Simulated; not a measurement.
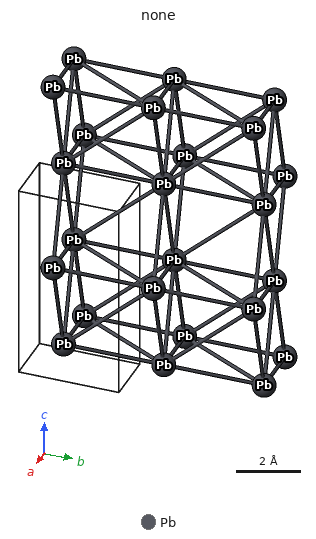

Solid Pb (set up in C2/m), relaxed (cell and atoms) with several dispersion corrections. The picture shows the result with none. A ball-and-stick model of the reduced cell, repeated 2 × 3 × 2 with one cell outlined, seen slightly off an axis. Lengths and directions refer to the drawn axes.

Computed with an electronic-structure code: PBEsol, built-in PAW. (plane-wave cutoff 420 eV; k-point mesh 9 × 9 × 5; occupations fermi-dirac; smearing width 0.05 eV; no spin polarisation; cell and atoms relaxed; force threshold 0.01 eV/Å)

| dispersion correction | volume (Å³/atom) | a (Å) | b (Å) | c (Å) |
| --- | --- | --- | --- | --- |
| none | 30.049 | 3.495 | 3.527 | 5.933 |
| D3(BJ) | 28.565 | 3.439 | 3.458 | 5.839 |
| D3(BJ)-ATM | ? | ? | ? | ? |
| D4 | 29.227 | 3.466 | 3.487 | 5.879 |

Estimate the missing row from the others, and compare with the calculation.

With D3(BJ)-ATM the volume falls between D3(BJ) (28.565) and D4 (29.227). The calculation gives 28.699 Å³/atom (a = 3.444 Å, b = 3.464 Å, c = 5.847 Å). In order of volume: D3(BJ) < D3(BJ)-ATM < D4 < none; the spread is 5.2 %.

Time and hardware: 4 timed runs behind this (inputs of 2 atoms) took 63 to 80 s of wall time each, on 2 threads of Arm Neoverse V2. Of these: PBEsol+D4 cell relaxation, 63 s; PBEsol cell relaxation, 64 s; PBEsol+D3(BJ) cell relaxation, 80 s. Each time covers all that its run computed. The hosts were shared, so the times are rough. The program was a development build.
